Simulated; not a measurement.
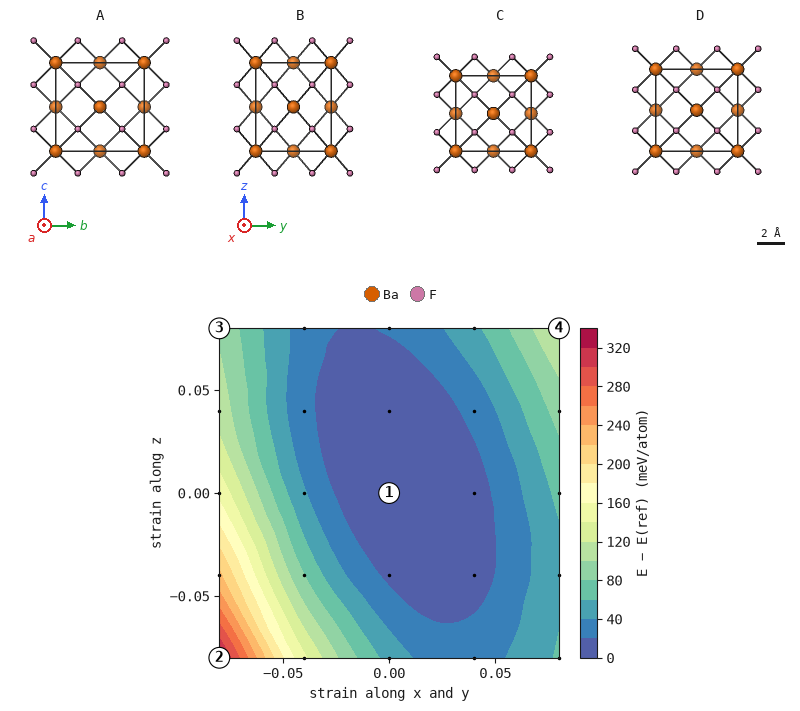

Energy scan for crystalline BaF₂ (Fm-3m), in which the cell is strained equally along x and y and separately along z, with the atoms kept at their fractional coordinates. x, y and z are the Cartesian axes of the input. The map is interpolated between the computed points (dots). The frames are shuffled; each belongs to one numbered point. Style: ball-and-stick. Shown: the conventional cell (4 times the calculation's cell), along the a axis. Lengths and directions refer to the drawn axes.

Method: DFT PBE, scalar-relativistic, plane waves, PAW. Set-up: plane-wave cutoff 420 eV; k-point mesh 6 × 6 × 6; occupations gaussian; smearing width 0.05 eV; no spin polarisation. Energies (free energies at the smearing named) are counted from the cell as listed in its source, which wasn't relaxed.

Which frame belongs to which numbered point?

Point 1 is frame D, at (0.000, 0.000) and 0 meV/atom; 2 is frame C, at (−0.080, −0.080) and 325 meV/atom; 3 is frame B, at (−0.080, 0.080) and 95 meV/atom; 4 is frame A, at (0.080, 0.080) and 122 meV/atom. In pairs of (strain along x and y; strain along z): the lowest computed point lies at (0.000, 0.000) (0 meV/atom), the highest at (−0.080, −0.080) (325 meV/atom). The valley is tilted: raising the in-plane strain is made harder by raising the strain along z. Over the ranges scanned the energy rises more along the first axis, the in-plane strain. The pressure runs from −6.9 GPa at (0.080, 0.080) to 28.0 GPa at (−0.080, −0.080).

Run times: 25 of the runs behind this (PBE single point; inputs of 3 atoms) took 1 to 2.4 s of wall time each (median 1.8 s), on one thread of Arm Neoverse V1 (where recorded). Some hosts were shared with other jobs. The program was a development build.
